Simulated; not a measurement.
MgTe

```yaml
crystal:
  lattice:
    - [4.52000, 0.00000, 0.00000]
    - [-2.26000, 3.91443, 0.00000]
    - [0.00000, 0.00000, 7.33000]
  atoms:
    - { symbol: Te, position: [0.66667, 0.33333, 0.88500] }
    - { symbol: Te, position: [0.33333, 0.66667, 0.38500] }
    - { symbol: Mg, position: [0.66667, 0.33333, 0.50000] }
    - { symbol: Mg, position: [0.33333, 0.66667, 0.00000] }
```

Space group P6₃mc.

Level of theory: Kohn-Sham DFT of a periodic cell, r2SCAN, built-in PAW.

In a PAW calculation such maps are meaningful between the atoms, not at the nuclei.

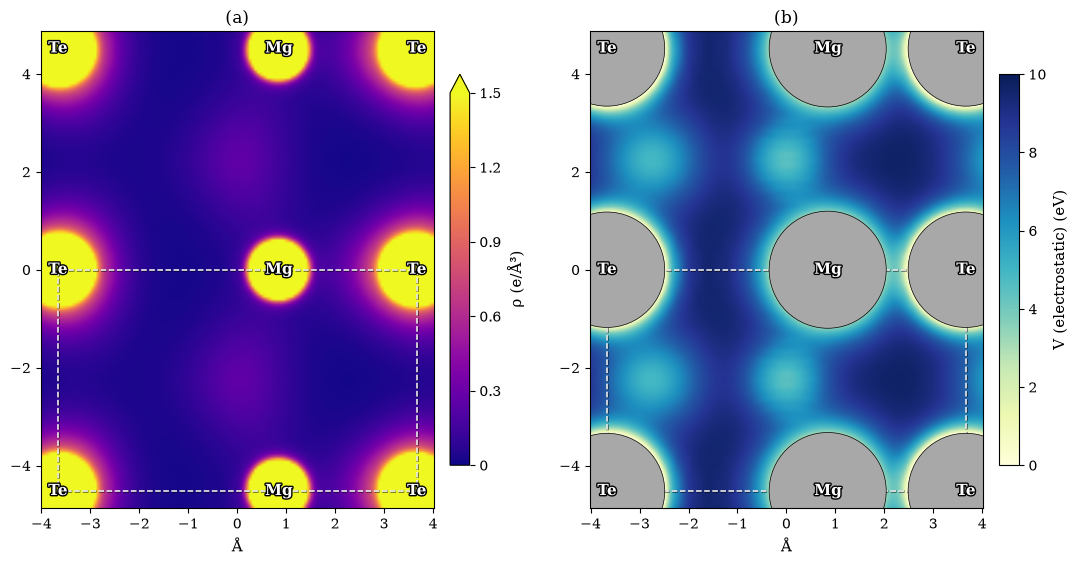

Figure 1. (a) valence pseudo-density; (b) electrostatic potential energy of an electron on the (11̄0) plane of the conventional cell. Grey discs cover the atomic cores in the potential map.

What do the fields say about this system?

Answer.
- The plane passes through Te and Mg nuclei.
- Mg–Te (2.82 Å): ρ at the midpoint is about 0.3 e/Å³, with its minimum of 0.18 e/Å³ about 1.1 Å from Mg.
- Between the atoms the lowest density in this plane is 0.02 e/Å³.
- Outside the cores the potential energy rises away from the atoms and is highest about 2.6 Å from the nearest atoms; its zero is arbitrary.

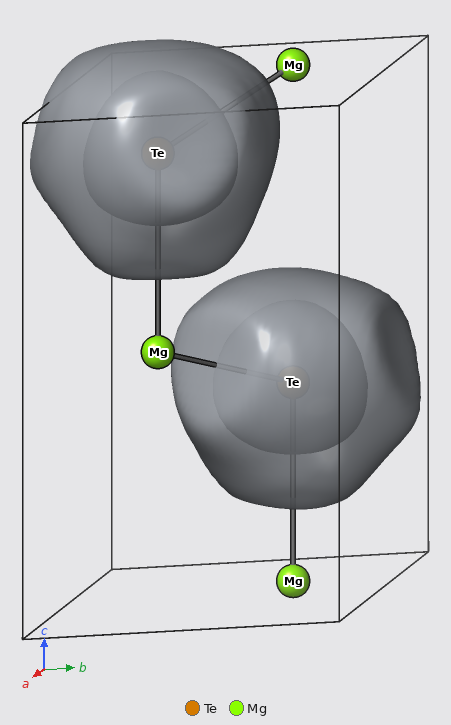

Figure 2. Isosurface of the ELF at 0.6 (grey), seen slightly off an axis. Core shells and regions of very low density are left out. Sticks mark near contacts.

What do the ELF domains correspond to?

Answer. The surface consists of two regions wrapped around Te (the valence shell of each), counted in one cell of 4 atoms. Any copies at cell faces, edges or corners count once. Profiles from the grid: Mg–Te (2.74 Å): the ELF peaks at about 0.85 in the valence shell of Te, 1.4 Å from its nucleus, and is about 0.85 at the midpoint. Mg–Te (2.82 Å): the ELF peaks at about 0.85 in the valence shell of Te, 1.4 Å from its nucleus, and is about 0.85 at the midpoint.

Metal or insulator at this level of theory?

Answer. It is gapped, with a Kohn–Sham gap of 3.3 eV at the computed k-points (the band edges may lie off the mesh, which would make the gap smaller).

A run of the r2SCAN band structure behind this (4 atoms in its input) took 91 s on one thread of Intel Xeon at 2.3 GHz, with a peak memory of 0.88 GiB. The command was `dft run input.yaml --threads 1 --pin off --max-ram 3584MiB --backend cpu --events-out ev --progress --plain --runs-dir out`. The host was shared, and the program was a development build.
